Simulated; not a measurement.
**Nb: molecular dynamics (part 2 of 2)**

The same run, continued: Nb (Im-3m, 4 atoms in the cell); DFT, LDA, all-electron LAPW, scalar-relativistic, no spin polarisation; 4×4×8 k-mesh, Fermi–Dirac smearing of 0.08 eV. The structure derives from an entry of the Crystallography Open Database. It belongs to a series of runs on one base structure; here: 15 steps of 2.0 fs from 300 K, LAPW in place of PAW files.

Geometry of the input (Å; fractional positions):
```
-3.3279  3.3279  3.3279
3.3279  -3.3279  3.3279
1.6640  1.6640  -1.6640
Nb 0.0000  0.0000  0.0000
Nb -0.0000  0.5000  0.0000
Nb 0.5000  0.0000  0.0000
Nb 0.5000  0.5000  0.0000
```

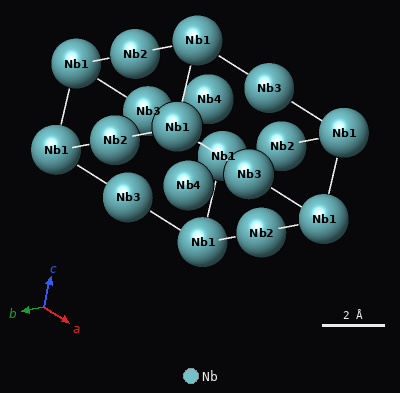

Figure 1. The geometry at step 8 of the log (spheres-only view of the cell of the calculation, seen at an oblique angle; atoms are numbered from 1 in the order of the input).

**Output, continued**
```
  k-point 1: bands = ["-322.8181", "-322.8174", "-322.8172", "-322.8159", "-322.8155", "-322.8151", "-322.8148", "-322.8128", "-322.8121", "-322.8034", "-322.8020", "-322.7997", "-173.0771", "-173.0764", "-173.0763", "-173.0759", "-173.0737", "-173.0729", "-173.0622", "-173.0621", "-173.0614", "-173.0614", "-173.0604", "-173.0602", "-173.0600", "-173.0590", "-173.0582", "-173.0571", "-173.0560", "-173.0465", "-173.0459", "-173.0438", "-35.0742", "-34.8775", "-34.8748", "-34.8476", "-11.7311", "-11.7022", "-11.6821", "-11.0014", "-10.9572", "-10.9345", "-10.6923", "-10.6398", "-10.5797", "-10.5755", "-10.5556", "-10.5015", "13.8743", "15.9473", "15.9759", "15.9876", "17.6642", "17.7087", "18.1517", "19.1210", "19.3457", "19.5077", "19.9781", "20.0322", "20.1101", "21.3093", "21.8551", "22.1173", "22.1841", "22.3034", "23.2225", "23.2579", "24.9620", "25.1899"]
  k-point 2: bands = ["-322.8181", "-322.8174", "-322.8172", "-322.8159", "-322.8155", "-322.8151", "-322.8148", "-322.8128", "-322.8121", "-322.8034", "-322.8020", "-322.7997", "-173.0771", "-173.0764", "-173.0763", "-173.0759", "-173.0737", "-173.0729", "-173.0622", "-173.0621", "-173.0614", "-173.0614", "-173.0604", "-173.0602", "-173.0600", "-173.0590", "-173.0582", "-173.0571", "-173.0560", "-173.0465", "-173.0459", "-173.0438", "-34.9943", "-34.8773", "-34.8741", "-34.7927", "-11.5941", "-11.5618", "-11.5444", "-11.2029", "-11.1630", "-11.0492", "-11.0214", "-10.9277", "-10.7031", "-10.6373", "-10.6261", "-10.5059", "15.1818", "16.4687", "16.7292", "16.7586", "17.4071", "17.7667", "17.8411", "18.3885", "18.7552", "18.7934", "19.1061", "19.9347", "20.7862", "21.6705", "21.7963", "21.9154", "22.0507", "22.4303", "23.0892", "23.1020", "24.9353", "26.3016"]
  k-point 67: bands = ["-322.8181", "-322.8174", "-322.8172", "-322.8159", "-322.8155", "-322.8151", "-322.8148", "-322.8128", "-322.8121", "-322.8034", "-322.8020", "-322.7997", "-173.0771", "-173.0764", "-173.0763", "-173.0759", "-173.0737", "-173.0729", "-173.0622", "-173.0621", "-173.0614", "-173.0614", "-173.0604", "-173.0602", "-173.0599", "-173.0590", "-173.0582", "-173.0571", "-173.0560", "-173.0465", "-173.0459", "-173.0438", "-34.8863", "-34.8727", "-34.7981", "-34.7869", "-11.6111", "-11.5848", "-11.5640", "-11.5358", "-11.1847", "-11.1386", "-11.0857", "-11.0144", "-10.9577", "-10.9182", "-10.6488", "-10.6037", "16.4243", "16.4580", "16.7000", "16.7698", "17.3619", "17.4521", "17.6070", "17.9960", "18.7270", "18.8908", "19.8404", "20.0288", "20.8003", "20.8785", "21.7096", "22.3290", "23.0658", "23.1063", "24.9349", "24.9852", "26.2880", "26.3568"]
--- MD trajectory: 15 steps, t = 0.0 → 30.0 fs ---
  final state: T = 126.2 K   F+E_penalty+E_count = -415344.54445541 eV   E_kin = 0.048935 eV
  conserved energy: peak-to-peak 5.918e-5 eV (1.480e-5 eV/atom) over 30.0 fs
```

**File md.tsv**
```
# step	time_fs	lagrangian_ev	e_kin_ev	conserved_ev	temperature_k	n_scf	instantaneous_pressure_gpa	pulay_correction_pressure_gpa	volume_ang3	basis_selection	selection_volumetric_strain	selection_max_deviatoric_strain	pulay_correction_read	pulay_correction_kernel_widenings	a_ang	b_ang	c_ang	alpha_deg	beta_deg	gamma_deg	quantum_kinetic_energy_ev	gyration_radius_ang	target_temperature_k	e_deformation_potential
0	0.000000	-4.1534461196e5	1.1633399904e-1	-4.1534449562e5	300.0000	11	-1.1613396674e1	nan	nan	nan	nan	nan	nan	nan	nan	nan	nan	nan	nan	nan	nan	nan	nan	0.0000000000e0
1	2.000000	-4.1534461156e5	1.1594130459e-1	-4.1534449562e5	298.9873	7	-1.1611874089e1	nan	nan	nan	nan	nan	nan	nan	nan	nan	nan	nan	nan	nan	nan	nan	nan	0.0000000000e0
2	4.000000	-4.1534461039e5	1.1476848280e-1	-4.1534449562e5	295.9629	7	-1.1607429832e1	nan	nan	nan	nan	nan	nan	nan	nan	nan	nan	nan	nan	nan	nan	nan	nan	0.0000000000e0
3	6.000000	-4.1534460845e5	1.1283092601e-1	-4.1534449562e5	290.9663	9	-1.1600213251e1	nan	nan	nan	nan	nan	nan	nan	nan	nan	nan	nan	nan	nan	nan	nan	nan	0.0000000000e0
4	8.000000	-4.1534460577e5	1.1015449691e-1	-4.1534449562e5	284.0644	8	-1.1590151965e1	nan	nan	nan	nan	nan	nan	nan	nan	nan	nan	nan	nan	nan	nan	nan	nan	0.0000000000e0
5	10.000000	-4.1534460239e5	1.0677598248e-1	-4.1534449562e5	275.3520	4	-1.1577496450e1	nan	nan	nan	nan	nan	nan	nan	nan	nan	nan	nan	nan	nan	nan	nan	nan	0.0000000000e0
6	12.000000	-4.1534459835e5	1.0274297575e-1	-4.1534449561e5	264.9517	3	-1.1562509012e1	nan	nan	nan	nan	nan	nan	nan	nan	nan	nan	nan	nan	nan	nan	nan	nan	0.0000000000e0
7	14.000000	-4.1534459372e5	9.8113223378e-2	-4.1534449561e5	253.0126	3	-1.1545432557e1	nan	nan	nan	nan	nan	nan	nan	nan	nan	nan	nan	nan	nan	nan	nan	nan	0.0000000000e0
8	16.000000	-4.1534458856e5	9.2953436485e-2	-4.1534449560e5	239.7066	2	-1.1526586389e1	nan	nan	nan	nan	nan	nan	nan	nan	nan	nan	nan	nan	nan	nan	nan	nan	0.0000000000e0
9	18.000000	-4.1534458294e5	8.7338453076e-2	-4.1534449560e5	225.2268	2	-1.1506298225e1	nan	nan	nan	nan	nan	nan	nan	nan	nan	nan	nan	nan	nan	nan	nan	nan	0.0000000000e0
10	20.000000	-4.1534457694e5	8.1350384849e-2	-4.1534449559e5	209.7849	9	-1.1484978666e1	nan	nan	nan	nan	nan	nan	nan	nan	nan	nan	nan	nan	nan	nan	nan	nan	0.0000000000e0
11	22.000000	-4.1534457066e5	7.5075973479e-2	-4.1534449559e5	193.6046	3	-1.1462878848e1	nan	nan	nan	nan	nan	nan	nan	nan	nan	nan	nan	nan	nan	nan	nan	nan	0.0000000000e0
12	24.000000	-4.1534456414e5	6.8605696020e-2	-4.1534449558e5	176.9191	9	-1.1440527540e1	nan	nan	nan	nan	nan	nan	nan	nan	nan	nan	nan	nan	nan	nan	nan	nan	0.0000000000e0
13	26.000000	-4.1534455756e5	6.2030438674e-2	-4.1534449558e5	159.9630	9	-1.1417985722e1	nan	nan	nan	nan	nan	nan	nan	nan	nan	nan	nan	nan	nan	nan	nan	nan	0.0000000000e0
14	28.000000	-4.1534455097e5	5.5442970043e-2	-4.1534449557e5	142.9753	9	-1.1395726773e1	nan	nan	nan	nan	nan	nan	nan	nan	nan	nan	nan	nan	nan	nan	nan	nan	0.0000000000e0
15	30.000000	-4.1534454446e5	4.8934785113e-2	-4.1534449556e5	126.1921	9	-1.1374073929e1	nan	nan	nan	nan	nan	nan	nan	nan	nan	nan	nan	nan	nan	nan	nan	nan	0.0000000000e0
```

**Trajectory as extended XYZ (Å, eV, eV/Å), 16 frames, from step=0 to step=15**
```
4
Lattice="-3.3279 3.3279 3.3279 3.3279 -3.3279 3.3279 1.6640 1.6640 -1.6640" Properties=species:S:1:pos:R:3:forces:R:3 step=0 time_fs=0.0 energy=-415344.61196 temperature=300.0 pressure_GPa=-11.61
Nb    0.0000    0.0000    0.0000    0.0000   0.0000   0.0000
Nb    1.6640   -1.6640    1.6640    0.0000   0.0000   0.0000
Nb   -1.6640    1.6640    1.6640    0.0000   0.0000   0.0000
Nb    0.0000    0.0000    3.3279    0.0000   0.0000   0.0000
4
Lattice="-3.3279 3.3279 3.3279 3.3279 -3.3279 3.3279 1.6640 1.6640 -1.6640" Properties=species:S:1:pos:R:3:forces:R:3 step=1 time_fs=2.0 energy=-415344.61156 temperature=299.0 pressure_GPa=-11.61
Nb    0.0033    0.0068    0.0007   -0.0212  -0.0578  -0.0090
Nb    1.6633   -1.6673    1.6669   -0.0044   0.0243  -0.0262
Nb   -1.6663    1.6619    1.6619    0.0163   0.0118   0.0170
Nb   -0.0003   -0.0014    3.3262    0.0093   0.0217   0.0183
4
Lattice="-3.3279 3.3279 3.3279 3.3279 -3.3279 3.3279 1.6640 1.6640 -1.6640" Properties=species:S:1:pos:R:3:forces:R:3 step=2 time_fs=4.0 energy=-415344.61039 temperature=296.0 pressure_GPa=-11.61
Nb    0.0065    0.0136    0.0015   -0.0423  -0.1154  -0.0180
Nb    1.6627   -1.6707    1.6699   -0.0088   0.0485  -0.0524
Nb   -1.6685    1.6598    1.6599    0.0326   0.0236   0.0339
Nb   -0.0006   -0.0027    3.3245    0.0185   0.0433   0.0365
4
Lattice="-3.3279 3.3279 3.3279 3.3279 -3.3279 3.3279 1.6640 1.6640 -1.6640" Properties=species:S:1:pos:R:3:forces:R:3 step=3 time_fs=6.0 energy=-415344.60845 temperature=291.0 pressure_GPa=-11.60
Nb    0.0097    0.0203    0.0022   -0.0634  -0.1727  -0.0270
Nb    1.6621   -1.6740    1.6728   -0.0132   0.0725  -0.0785
Nb   -1.6708    1.6578    1.6579    0.0488   0.0356   0.0508
Nb   -0.0010   -0.0040    3.3228    0.0277   0.0647   0.0547
4
Lattice="-3.3279 3.3279 3.3279 3.3279 -3.3279 3.3279 1.6640 1.6640 -1.6640" Properties=species:S:1:pos:R:3:forces:R:3 step=4 time_fs=8.0 energy=-415344.60577 temperature=284.1 pressure_GPa=-11.59
Nb    0.0130    0.0270    0.0029   -0.0843  -0.2295  -0.0360
Nb    1.6614   -1.6774    1.6758   -0.0175   0.0962  -0.1044
Nb   -1.6731    1.6557    1.6559    0.0649   0.0476   0.0676
Nb   -0.0013   -0.0053    3.3212    0.0369   0.0857   0.0728
4
Lattice="-3.3279 3.3279 3.3279 3.3279 -3.3279 3.3279 1.6640 1.6640 -1.6640" Properties=species:S:1:pos:R:3:forces:R:3 step=5 time_fs=10.0 energy=-415344.60239 temperature=275.4 pressure_GPa=-11.58
Nb    0.0161    0.0335    0.0037   -0.1051  -0.2855  -0.0449
Nb    1.6608   -1.6806    1.6786   -0.0217   0.1195  -0.1300
Nb   -1.6753    1.6537    1.6540    0.0808   0.0597   0.0842
Nb   -0.0016   -0.0066    3.3196    0.0460   0.1063   0.0907
4
Lattice="-3.3279 3.3279 3.3279 3.3279 -3.3279 3.3279 1.6640 1.6640 -1.6640" Properties=species:S:1:pos:R:3:forces:R:3 step=6 time_fs=12.0 energy=-415344.59836 temperature=265.0 pressure_GPa=-11.56
Nb    0.0193    0.0400    0.0043   -0.1256  -0.3404  -0.0536
Nb    1.6601   -1.6839    1.6815   -0.0258   0.1424  -0.1551
Nb   -1.6775    1.6517    1.6520    0.0965   0.0718   0.1004
Nb   -0.0018   -0.0078    3.3180    0.0550   0.1262   0.1082
4
Lattice="-3.3279 3.3279 3.3279 3.3279 -3.3279 3.3279 1.6640 1.6640 -1.6640" Properties=species:S:1:pos:R:3:forces:R:3 step=7 time_fs=14.0 energy=-415344.59372 temperature=253.0 pressure_GPa=-11.55
Nb    0.0223    0.0463    0.0050   -0.1459  -0.3940  -0.0620
Nb    1.6594   -1.6870    1.6842   -0.0298   0.1649  -0.1797
Nb   -1.6797    1.6497    1.6502    0.1119   0.0838   0.1163
Nb   -0.0021   -0.0090    3.3164    0.0638   0.1453   0.1253
4
Lattice="-3.3279 3.3279 3.3279 3.3279 -3.3279 3.3279 1.6640 1.6640 -1.6640" Properties=species:S:1:pos:R:3:forces:R:3 step=8 time_fs=16.0 energy=-415344.58856 temperature=239.7 pressure_GPa=-11.53
Nb    0.0253    0.0524    0.0057   -0.1657  -0.4460  -0.0700
Nb    1.6588   -1.6901    1.6869   -0.0335   0.1868  -0.2035
Nb   -1.6818    1.6478    1.6483    0.1269   0.0957   0.1316
Nb   -0.0023   -0.0101    3.3149    0.0724   0.1635   0.1419
4
Lattice="-3.3279 3.3279 3.3279 3.3279 -3.3279 3.3279 1.6640 1.6640 -1.6640" Properties=species:S:1:pos:R:3:forces:R:3 step=9 time_fs=18.0 energy=-415344.58294 temperature=225.2 pressure_GPa=-11.51
Nb    0.0283    0.0584    0.0063   -0.1851  -0.4962  -0.0776
Nb    1.6581   -1.6932    1.6895   -0.0371   0.2082  -0.2266
Nb   -1.6839    1.6459    1.6465    0.1414   0.1074   0.1464
Nb   -0.0025   -0.0111    3.3135    0.0807   0.1805   0.1578
4
Lattice="-3.3279 3.3279 3.3279 3.3279 -3.3279 3.3279 1.6640 1.6640 -1.6640" Properties=species:S:1:pos:R:3:forces:R:3 step=10 time_fs=20.0 energy=-415344.57694 temperature=209.8 pressure_GPa=-11.48
Nb    0.0312    0.0641    0.0069   -0.2040  -0.5442  -0.0848
Nb    1.6574   -1.6961    1.6920   -0.0403   0.2291  -0.2485
Nb   -1.6859    1.6441    1.6448    0.1555   0.1188   0.1604
Nb   -0.0026   -0.0121    3.3121    0.0887   0.1963   0.1729
4
Lattice="-3.3279 3.3279 3.3279 3.3279 -3.3279 3.3279 1.6640 1.6640 -1.6640" Properties=species:S:1:pos:R:3:forces:R:3 step=11 time_fs=22.0 energy=-415344.57066 temperature=193.6 pressure_GPa=-11.46
Nb    0.0339    0.0696    0.0074   -0.2222  -0.5901  -0.0914
Nb    1.6566   -1.6990    1.6944   -0.0431   0.2493  -0.2695
Nb   -1.6878    1.6423    1.6432    0.1691   0.1299   0.1737
Nb   -0.0027   -0.0129    3.3109    0.0962   0.2109   0.1872
4
Lattice="-3.3279 3.3279 3.3279 3.3279 -3.3279 3.3279 1.6640 1.6640 -1.6640" Properties=species:S:1:pos:R:3:forces:R:3 step=12 time_fs=24.0 energy=-415344.56414 temperature=176.9 pressure_GPa=-11.44
Nb    0.0366    0.0749    0.0079   -0.2398  -0.6336  -0.0976
Nb    1.6559   -1.7017    1.6967   -0.0455   0.2687  -0.2893
Nb   -1.6897    1.6405    1.6416    0.1821   0.1407   0.1863
Nb   -0.0028   -0.0137    3.3096    0.1032   0.2242   0.2006
4
Lattice="-3.3279 3.3279 3.3279 3.3279 -3.3279 3.3279 1.6640 1.6640 -1.6640" Properties=species:S:1:pos:R:3:forces:R:3 step=13 time_fs=26.0 energy=-415344.55756 temperature=160.0 pressure_GPa=-11.42
Nb    0.0392    0.0799    0.0084   -0.2567  -0.6745  -0.1034
Nb    1.6551   -1.7043    1.6988   -0.0475   0.2872  -0.3079
Nb   -1.6915    1.6388    1.6401    0.1945   0.1512   0.1981
Nb   -0.0029   -0.0144    3.3085    0.1097   0.2361   0.2131
4
Lattice="-3.3279 3.3279 3.3279 3.3279 -3.3279 3.3279 1.6640 1.6640 -1.6640" Properties=species:S:1:pos:R:3:forces:R:3 step=14 time_fs=28.0 energy=-415344.55097 temperature=143.0 pressure_GPa=-11.40
Nb    0.0417    0.0846    0.0088   -0.2728  -0.7129  -0.1086
Nb    1.6543   -1.7068    1.7009   -0.0490   0.3049  -0.3252
Nb   -1.6932    1.6372    1.6387    0.2062   0.1612   0.2091
Nb   -0.0029   -0.0150    3.3075    0.1156   0.2468   0.2247
4
Lattice="-3.3279 3.3279 3.3279 3.3279 -3.3279 3.3279 1.6640 1.6640 -1.6640" Properties=species:S:1:pos:R:3:forces:R:3 step=15 time_fs=30.0 energy=-415344.54446 temperature=126.2 pressure_GPa=-11.37
Nb    0.0441    0.0891    0.0092   -0.2880  -0.7485  -0.1134
Nb    1.6535   -1.7092    1.7028   -0.0500   0.3216  -0.3412
Nb   -1.6948    1.6357    1.6373    0.2173   0.1709   0.2194
Nb   -0.0028   -0.0155    3.3065    0.1207   0.2560   0.2352
```

**Results in brief**

```json
{"quantity": "outcome", "value": "finished"}
{"quantity": "mean temperature over the second half", "value": "184 K"}
{"quantity": "trajectory", "value": "15 steps, 30 fs"}
{"quantity": "ensemble", "value": "nve"}
{"quantity": "temperature in the input", "value": "300 K"}
{"quantity": "time step", "value": "2.0 fs"}
{"quantity": "space group of the start (tolerance 0.01 Å)", "value": "Im-3m (229)"}
{"quantity": "electrons in bands", "value": "116"}
{"quantity": "potential energy (free energy of the electrons) (last step)", "value": "−415344.5445 eV"}
{"quantity": "Fermi energy (last step)", "value": "19.097 eV"}
{"quantity": "pressure (without the kinetic term) (last step)", "value": "−11.47 GPa"}
{"quantity": "largest force (length of the vector) (last step)", "value": "0.810 eV/Å"}
{"quantity": "wall time", "value": "19 min (CPU time 38 min)"}
{"quantity": "peak memory", "value": "0.79 GiB"}
```

**Remarks**

So short a trajectory is not equilibrated.

Hardware: 2 threads of Arm Neoverse V1. The host was shared, and the program was a development build.
